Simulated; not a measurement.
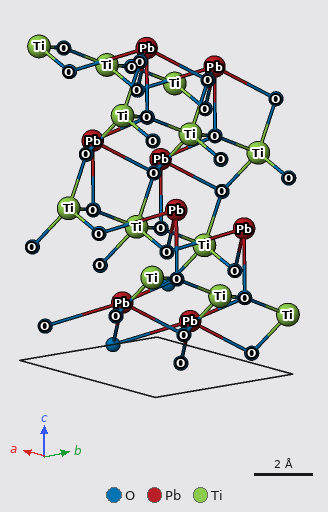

This is the input geometry for a relaxation of a slab of composition TiPbO₃ (cut from the P4mm phase). Style: ball-and-stick. Shown: the 2 × 1 repeat of the cell, outlined in the plane, without the vacuum (origin shifted), from a free direction.

The slab is the (1 0 1) face of TiPbO3.

Computed with an electronic-structure code, DFT PBE, scalar-relativistic, plane waves, PAW.

Input
```yaml
crystal:
  lattice:
    - [3.8393645901, 0.0, 0.0]
    - [0.0, 6.1301813077, 0.0]
    - [0.0, 0.0, 25.4757937763]
  atoms:
    - { symbol: O, position: [0.5, 0.6186423256, 0.2943971075] }
    - { symbol: O, position: [0.5, 0.1035757106, 0.2973097541] }
    - { symbol: Pb, position: [0.0, 0.4180797004, 0.3331694549] }
    - { symbol: Ti, position: [0.5, 0.8822926043, 0.3400877415] }
    - { symbol: O, position: [0.0, 0.8147714438, 0.3531407911] }
    - { symbol: O, position: [0.5, 0.0109005619, 0.4118844747] }
    - { symbol: O, position: [0.5, 0.4958339469, 0.4147971212] }
    - { symbol: Pb, position: [0.0, 0.8103379367, 0.450656822] }
    - { symbol: Ti, position: [0.5, 0.2745508406, 0.4575751086] }
    - { symbol: O, position: [0.0, 0.20702968, 0.4706281582] }
    - { symbol: O, position: [0.5, 0.4031587982, 0.5293718418] }
    - { symbol: O, position: [0.5, 0.8880921831, 0.5322844883] }
    - { symbol: Pb, position: [0.0, 0.202596173, 0.5681441892] }
    - { symbol: Ti, position: [0.5, 0.6668090769, 0.5750624758] }
    - { symbol: O, position: [0.0, 0.5992879163, 0.5881155253] }
    - { symbol: O, position: [0.5, 0.7954170344, 0.6468592089] }
    - { symbol: O, position: [0.5, 0.2803504194, 0.6497718554] }
    - { symbol: Pb, position: [0.0, 0.5948544093, 0.6856315563] }
    - { symbol: Ti, position: [0.5, 0.0590673131, 0.6925498429] }
    - { symbol: O, position: [0.0, 0.9915461526, 0.7056028925] }
basis:
  ecutwfc: 420
kpoints:
  mp_grid: { grid: [7, 5, 1] }
hamiltonian:
  xc: pbe
scf:
  occupations: { method: gaussian, width: 0.05 }
output:
  forces: true
  eigenvalues: true
  write_density: true
  write_potential: true
  elf: true
  volumetric_format: npy
relax:
  adjacent_minimum: "off"
  f_tol: 0.02
  max_steps: 60
efield:
  axis: 3
  dipole_correction: true
  ramp_width: 0.04
```

Launched with:
```bash
dft run input.yaml --threads 4 --pin off --max-ram 9216MiB --backend cpu --events-out ev --progress --plain --runs-dir out
```

**Where does the relaxation end?**

Over 12 geometry steps the energy falls by 2.165 eV per cell of the calculation. Largest force component: 2.4 eV/Å at the start, 0.013 eV/Å at the end. The atom that moves furthest relative to the structure's centre is Pb3 (1.40 Å at 26° to the normal (−c side)). By element the largest moves are Pb 1.40 Å, O 0.92 Å, Ti 0.51 Å. The cell stays as it was. Some distances before and after: Pb18–O20 2.484 → 2.984 Å, Pb8–O10 2.484 → 2.795 Å, O17–Pb18 2.870 → 2.585 Å, Pb13–O15 2.484 → 2.760 Å. Bond angles that change, for instance: Pb3–O5–Pb8 101.2° → 119.0°, Ti4–O5–Ti4 149.1° → 135.0°, O5–Ti4–O5 149.1° → 135.0°. Cost: 13 min on 4 threads of Intel(R) Xeon(R) Processor @ 2.50GHz (Skylake/Cascade Lake), on a shared host, peak memory 1.9 GiB.

After the run, drawn alike:

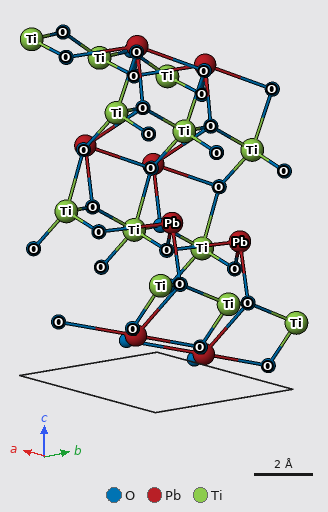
